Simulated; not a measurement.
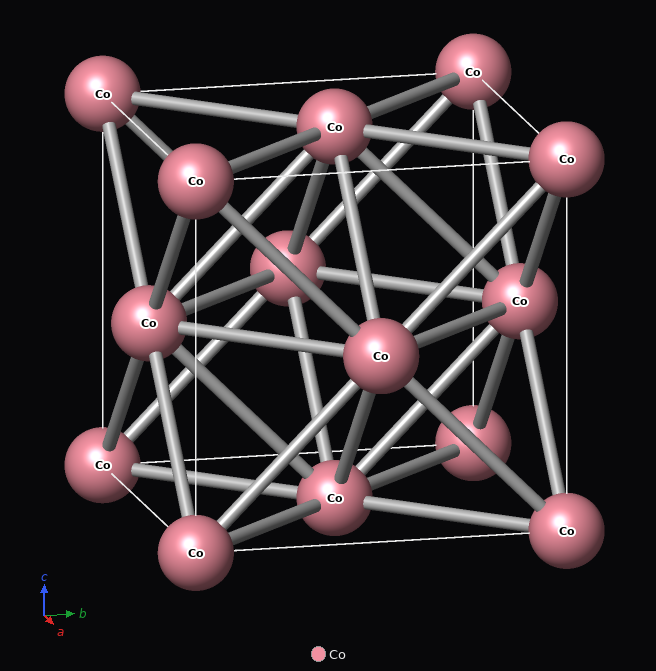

The crystal in a ball-and-stick representation, seen slightly off an axis. Atoms at the boundary of the conventional unit cell (the box) are drawn once for each face, edge or corner they touch. Cell: a = 3.63 Å, b = 3.63 Å, c = 3.63 Å, α = 90.00°, β = 90.00°, γ = 90.00°.

The structure is a structure as deposited in the Crystallography Open Database, scaled to 119.4 % of the listed volume; no relaxation was done. It went into a calculation with the program.

Question: State composition, symmetry and coordination.

Answer: The element is cobalt. Space group: Fm-3m (No. 225). Lattice: face-centred cubic. In terms of structure types, this is face-centred cubic (Cu type). The cell holds four atoms. Each Co has twelve Co in a cuboctahedral arrangement at about 2.6 Å. The bonds build a three-dimensional framework.

The calculation used an electronic-structure code, DFT, PAW plane waves, PBE, with plane-wave cutoff 420 eV, k-points about 0.36 Å⁻¹ apart, Fermi-Dirac smearing of 0.1 eV, collinear spins.

Question: Which atoms carry magnetic moments in this run, and how do they order?

Answer: The state reached is ferromagnetic. Sizes: Co 1.8 μB; net moment 3.4 μB in the run's cell of 2 atoms.

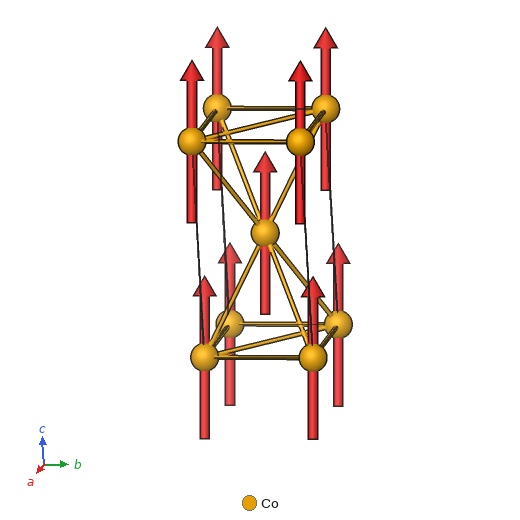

Site moments above 0.25 μB as arrows, small induced ones on non-metal atoms left out (red along the largest or up, blue against, purple across). The run's cell of 2 atoms is drawn in a reduced setting, so axes and origin can differ from the first picture.

Question: Is it conducting or gapped at this level?

Answer: No gap: in this calculation bands cross the Fermi level.

Question: Does the calculation find this structure at rest?

Answer: No. All forces vanish to within 0.01 eV/Å. The pressure is -15.2 GPa, so the cell would contract.

Run time: the run behind this (2 atoms in its input) needed 22 s (wall time) on one thread (processor not recorded). The program was a development build.
